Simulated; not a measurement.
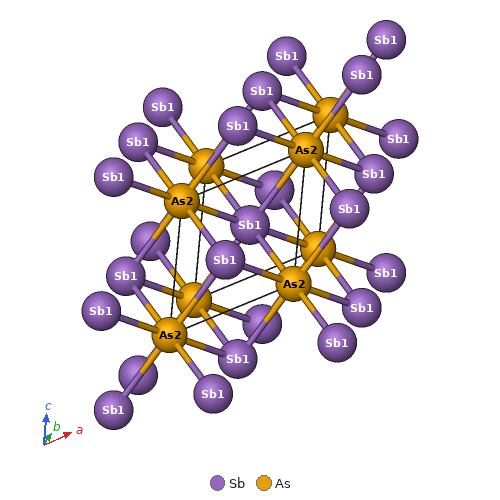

The system is SbAs (Fm-3m, No. 225; 2 atoms in the cell); the picture shows the reference structure. 
- The energy is mapped over the lattice constants a and c of the conventional cell.
- First axis: lattice constant a (and b). Second axis: lattice constant c.
- Nothing is relaxed (symmetry fixes all fractional coordinates).
- Grid: 5 × 5 points.
- All energies are given in meV/atom relative to the lowest grid point.
- Level of theory: DFT PBEsol, scalar-relativistic, plane waves, PAW. Settings: cutoff 420 eV, k-mesh 14×14×14, gaussian smearing 0.15 eV, no spin polarisation.

Its coordinates:

```yaml
crystal:
  lattice:
    - [2.03768, 1.17645, 3.32722]
    - [-2.03768, 1.17645, 3.32722]
    - [0.00000, -2.35291, 3.32722]
  atoms:
    - { symbol: Sb, position: [0.50000, 0.50000, 0.50000] }
    - { symbol: As, position: [0.00000, 0.00000, 0.00000] }
```

Range: lattice constant a (and b) from 5.590 to 5.936 Å; lattice constant c from 5.475 to 6.051 Å.

What landscape does the calculation give?

Answer. The lowest grid point is at lattice constant a (and b) = 5.763 Å, lattice constant c = 5.763 Å. No other kind of well shows on this grid. The highest grid point, lattice constant a (and b) = 5.590 Å, lattice constant c = 5.475 Å, lies 81.3 meV/atom above the lowest. Round the minimum the valley is somewhat tilted: raising lattice constant a (and b) shifts the best value of lattice constant c downwards (coupling k₁₂/√(k₁₁k₂₂) about 0.2).

```tsv
lattice constant c ↓, lattice constant a (and b) →	5.590	5.677	5.763	5.850	5.936
6.051	47.7	30.4	28.3	39.5	62.0
5.907	32.5	12.3	7.7	16.6	37.1
5.763	30.2	7.2	0.0	6.3	24.2
5.619	44.6	18.9	8.7	12.1	27.8
5.475	81.3	51.8	38.4	39.7	53.3
```

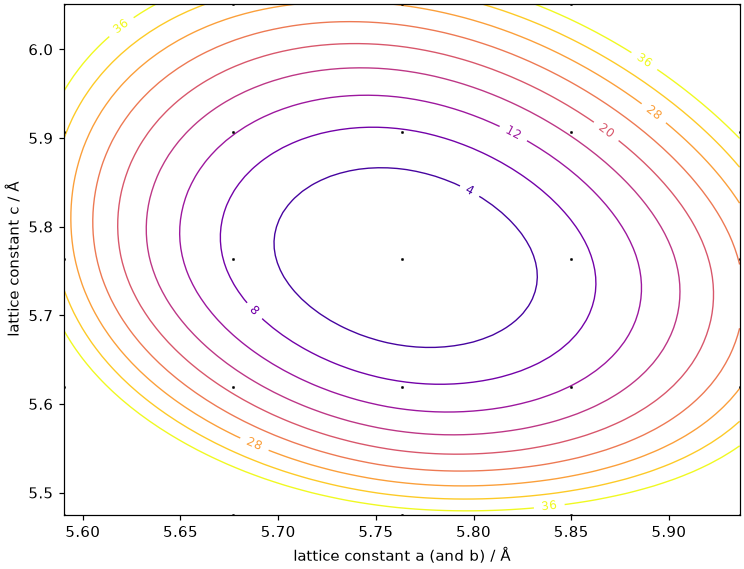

The picture shows contour lines labelled in meV/atom (none above 36), dots at the grid points. Between grid points the surface is interpolated.

Each point was launched as `dft run input.yaml --threads 1 --pin off --max-ram 2048MiB --backend cpu --events-out ev --progress --plain --runs-dir out`. The whole map (25 points run) took 7.3 min on 1 thread of Intel(R) Xeon(R) 6975P-C (Granite Rapids), on a shared host.
